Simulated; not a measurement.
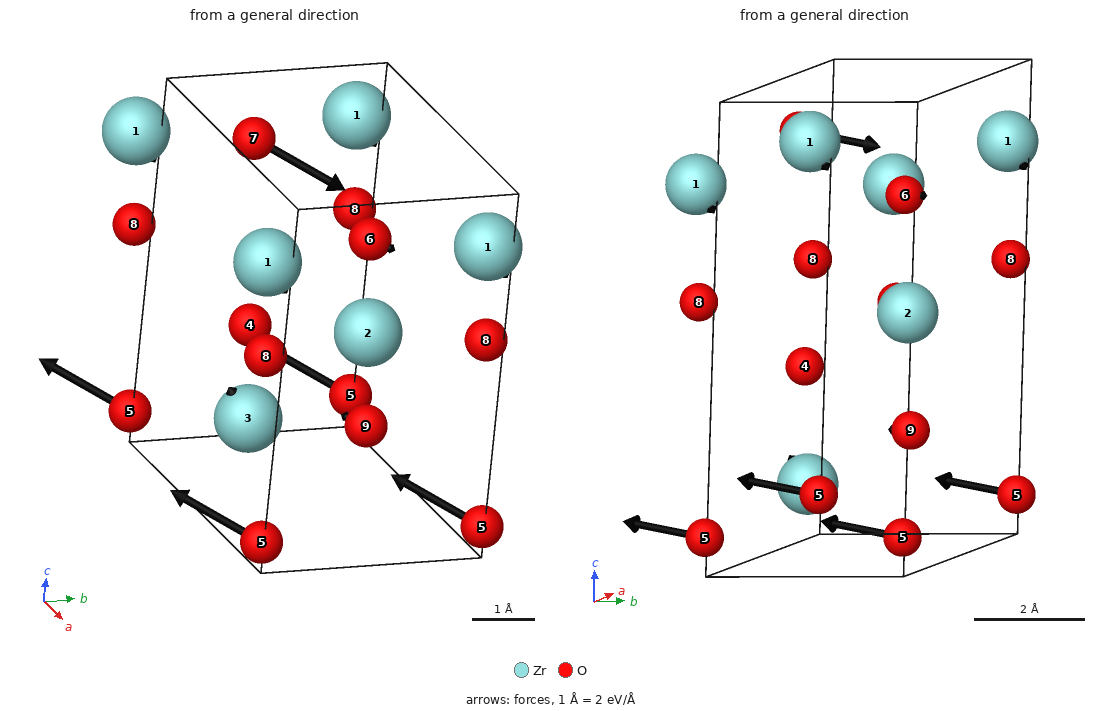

The figure gives a spheres-only picture of the atoms, viewed from two general directions. The cell (the run's own, in a reduced setting) is drawn as a box. The arrows are the computed forces on the atoms.

System: ZrO2. All computed values are from DFT PBE, scalar-relativistic, plane waves, PAW. Settings: a plane-wave cutoff of 420 eV, k-points about 0.30 Å⁻¹ apart, Gaussian smearing of 0.05 eV, no spin polarisation.

> Judging by the arrows, is the geometry relaxed?

No. The atoms still feel forces of up to about 2.8 eV/Å, far above a usual threshold of 0.01 to 0.03 eV/Å.

> Find the atom with the largest force.

O5 and O7, about 2.8 eV/Å.

Origin of the cell: a structure as deposited in the Crystallography Open Database. The cell was then strained or its atoms displaced on purpose. The program was used for an electronic-structure calculation on it.

Run time: a run of the PBE single point behind this (9 atoms in its input) took 9.7 s on 2 threads of Arm Neoverse N1, with a peak memory of 0.45 GiB. The host was shared, and the program was a development build.
